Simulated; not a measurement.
System: CaCl2, space group Pnnm, 6 atoms in the cell.

```xyz
6
Lattice="6.2400 0.0000 0.0000 0.0000 6.4300 0.0000 0.0000 0.0000 4.2000" Properties=species:S:1:pos:R:3 pbc="T T T"
Ca    3.1200    3.2150    2.1000
Ca    0.0000    0.0000    0.0000
Cl    1.4040    5.3047    2.1000
Cl    4.8360    1.1252    2.1000
Cl    4.5240    4.3403    0.0000
Cl    1.7160    2.0897    0.0000
```

Method: PBEsol, all-electron LAPW, no spin polarisation, no spin-orbit coupling, 5×4×6 k mesh, Fermi-Dirac smearing of 0.05 eV.

What does the calculation give for the electronic structure?

There is a gap; over the k points computed it is 5.29 eV (direct to within 0.02 eV). Within the window shown, the tallest peak of the filled states lies 1.1 eV under the valence-band top, at about 14 states per eV and cell.

LDA, GGA and most meta-GGA functionals understate gaps.

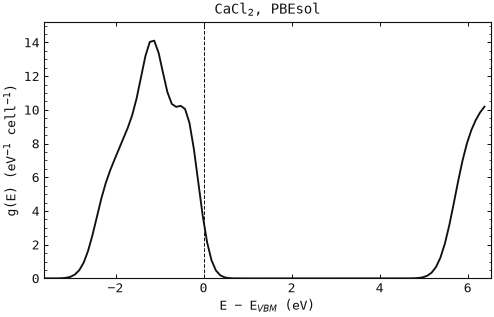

Density of states. Energies are counted from the top of the valence band. The DOS curve is built from the levels of the k mesh with Gaussians 0.55 eV wide, which also blur the band edges; ripples of that width can come from the mesh.

The PBEsol band structure behind this (6 atoms in its input) took 8.1 s of wall time on 4 threads of Intel Xeon 6975P-C (Granite Rapids). The command was `dft run input.yaml --threads 4 --pin off --max-ram 12288MiB --backend cpu --events-out ev --progress --plain --runs-dir out`. The host was shared, and the program was a development build.
